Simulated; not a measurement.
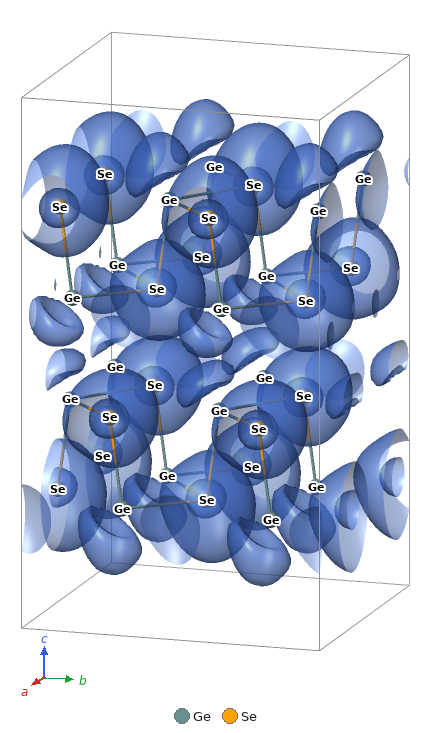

GeSe (slab). Isosurface of the ELF at 0.6 (blue), seen slightly off an axis. Only the valence region is drawn (cores and ρ < 0.01 e/Å³ removed). Sticks mark near contacts.

A point of a scan over the structure, not its minimum; PAW files of the earlier set (soft_1).

The calculation used DFT PBE+D3(BJ), scalar-relativistic, plane waves, PAW.

**Describe the localisation domains.**

The surface consists of four regions on Se in which the atom's valence shell and bonds are merged and four lobes on Ge, pointing away from the bonds (lone pairs), counted in one cell of 8 atoms. Counts are for one cell; the picture repeats the cell along the surface. Along the contacts the grid gives the following. Ge–Se (2.54 Å): the ELF is about 0.70 at the midpoint. Ge–Se (2.66 Å): the ELF is about 0.60 at the midpoint.

**Does the calculation give a band gap?**

It is gapped, with a Kohn–Sham gap of 1.1 eV on the k-point mesh (the band edges may lie off the mesh, which would make the gap smaller).

Timing: the PBE+D3(BJ) single point behind this (8 atoms in its input) took 62 s of wall time on 2 threads of Arm Neoverse N1, with a peak memory of 0.76 GiB. The host was shared, so the time is rough. The program was a development build.
